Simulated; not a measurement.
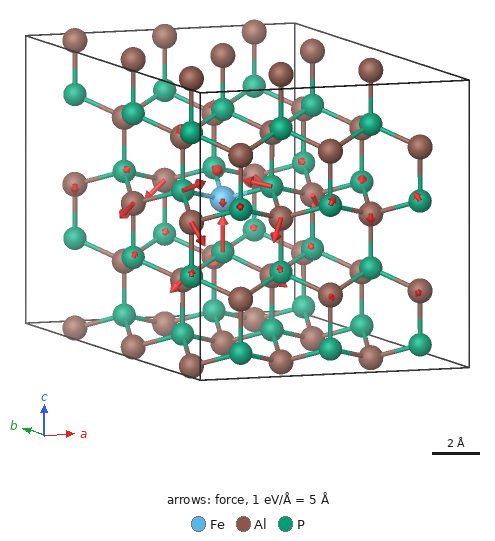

Starting geometry of a defect cell of composition Al$_{35}$FeP$_{36}$ (cell charge +1) (coarse preliminary run) with the computed forces as red arrows. A ball-and-stick model of the cell of the calculation, seen from a free direction.

Case: Fe on a Al site (b), charge +1, atoms relaxed at the host's cell.

All numbers below come from DFT PBE, scalar-relativistic, plane waves, PAW. (plane-wave cutoff 420 eV; k-point mesh 1 × 1 × 1; occupations gaussian; smearing width 0.01 eV; collinear spin; atoms relaxed in a fixed cell; force threshold 0.025 eV/Å; at most 45 steps)

**What follows when this structure is relaxed?**

It isn't relaxed: the largest force vector, on a P atom, is 0.33 eV/Å. The atoms end up moving mostly along the starting forces (cosine between the two patterns 0.86). Over 2 accepted moves (3 points after the start) the energy falls by 42.6 meV per cell of the calculation. Largest force component: 0.33 eV/Å at the start, 0.015 eV/Å at the end. 1 step only repeated the SCF at the same geometry. The atom that moves furthest is a P atom (0.040 Å along +c). Largest moves by element: P 0.040 Å, Al 0.024 Å, Fe 0.005 Å. The cell stays as it was. Near-neighbour distances that change, for instance: Fe–P 2.339 → 2.304 Å, Al–P 2.384 → 2.414 Å, Fe–P 2.355 → 2.331 Å, Al–P 2.393 → 2.381 Å. The run took 83 s on 4 threads of Arm Neoverse V2, on a shared host, peak memory 2.3 GiB.

Limits of the set-up: the k-point mesh may be coarse for a cell with partly filled bands; the cell is charged, on a uniform background, and energies carry no finite-size correction.
